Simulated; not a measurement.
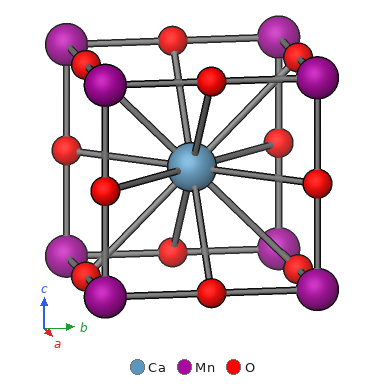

System: CaMnO₃, space group Pm-3m (No. 221). The picture shows the cell.

The given structure:
```
CELL_PARAMETERS angstrom
3.80172 0.00000 0.00000
0.00000 3.80172 0.00000
0.00000 0.00000 3.80172
ATOMIC_POSITIONS crystal
Ca 0.50000 0.50000 0.50000
Mn 0.00000 0.00000 0.00000
O 0.50000 0.00000 0.00000
O 0.00000 0.50000 0.00000
O 0.00000 0.00000 0.50000
```

Calculation: several magnetic starts of one crystal ranked at fixed atoms, signs over the magnetic atoms (u up, d down), a propagation vector with a half doubling the cell with reversed moments; plane-wave DFT of a periodic cell, U on orthogonalised atomic d orbitals. Level: PBE. Hubbard U_eff: Mn 2 eV.

| setting | value |
| --- | --- |
| cell charge | 0 e |
| exact exchange fraction | 0 |
| dispersion correction | none |
| potentials | PAW default |
| wave cutoff | 420 eV |
| k mesh | 10x10x10 |
| occupation rule | Gaussian |
| occupation width | 0.05 eV |

The k mesh is that of the cell as given; doubled cells use half as many points along the doubled vectors; key: 1 = ferromagnetic; 2 = antiferromagnetic doubled q=(1/2 1/2 1/2).

Describe the result: the energy above the lowest of each magnetic start.

Among these starts the lowest is no. 2; no. 1 is 18.82 meV/atom higher. The largest site moment, in μB, is 2.507 for no. 1 and 2.422 for no. 2. The final order is ferromagnetic for no. 1 and antiferromagnetic for no. 2.

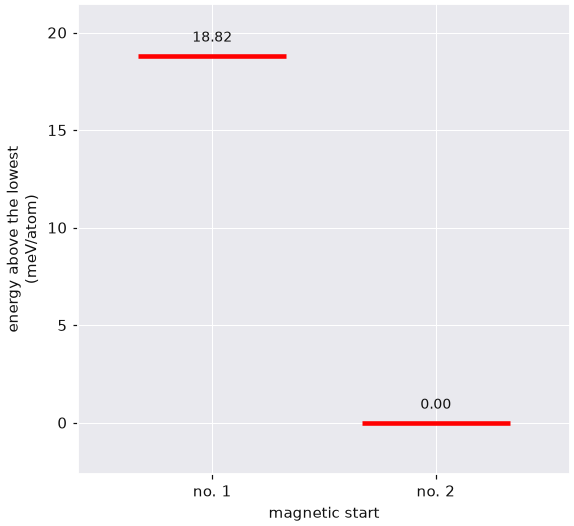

Note: filled bands differ between k-points; the state may not be the lowest.

Of two timed runs behind this (PBE+U single point; inputs of 5 to 10 atoms), the shorter took 21 s of wall time and the longer 26 s, on one thread of AMD EPYC 7B13 (Zen 3). Launch command: `dft run input.yaml --threads 1 --pin off --max-ram 2560MiB --backend cpu --events-out ev --progress --plain --runs-dir out`. The hosts were shared, so the times are rough. The program was a development build.
